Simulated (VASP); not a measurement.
System: WTe$_{2}$, space group P6_3/mmc (No. 194), 6 atoms in the cell.

```
Te W
1.0
     3.49961    0.00000    0.00000
    -1.74980    3.03075    0.00000
     0.00000    0.00000   13.73658
Te W
4 2
Cartesian
  0.0000 2.0205 12.1293
  1.7498 1.0102 1.6073
  1.7498 1.0102 5.2610
  0.0000 2.0205 8.4756
  0.0000 2.0205 3.4341
  1.7498 1.0102 10.3024
```

VASP; PBE with D3(BJ) dispersion, VASP PAW PBE potentials, release 64 (Te, W_sv), no spin polarisation, no spin-orbit coupling, 9×9×2 k mesh, 520 eV cutoff, Gaussian smearing of 0.03 eV.

What will the density of states look like?

There is a gap; over the k points computed it is 0.69 eV (indirect; the smallest direct gap on the k mesh is 1.07 eV). Within the window shown, the tallest peak of the filled states lies 1.9 eV under the valence-band top, at about 7.5 states per eV and cell.

Spin-orbit coupling is left out, which matters for W and Te. LDA, GGA and most meta-GGA functionals understate gaps. The usual form of WTe2 is orthorhombic (Td). The cell was derived from a database entry in an earlier step, so it needn't be the measured one.

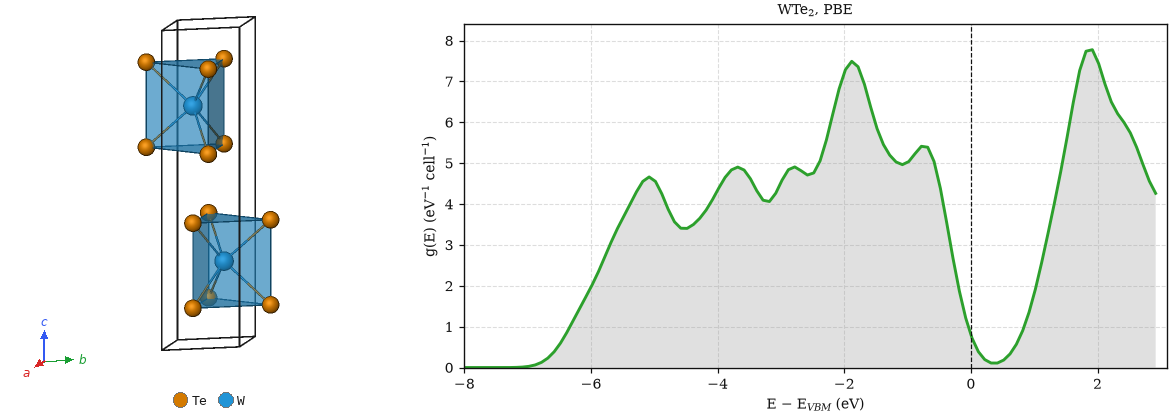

Density of states, beside the structure. Energies are counted from the top of the valence band. The DOS curve is built from the levels of the k mesh with Gaussians 0.55 eV wide, which also blur the band edges; ripples of that width can come from the mesh.

Timing: the PBE+D3(BJ) band structure behind this (6 atoms in its input) needed 6.1 min of wall time on one MPI rank of AMD EPYC 9R45 (Zen 5). Command: `mpirun -np 1 vasp_std > vasp.out`. The host was shared with other jobs.
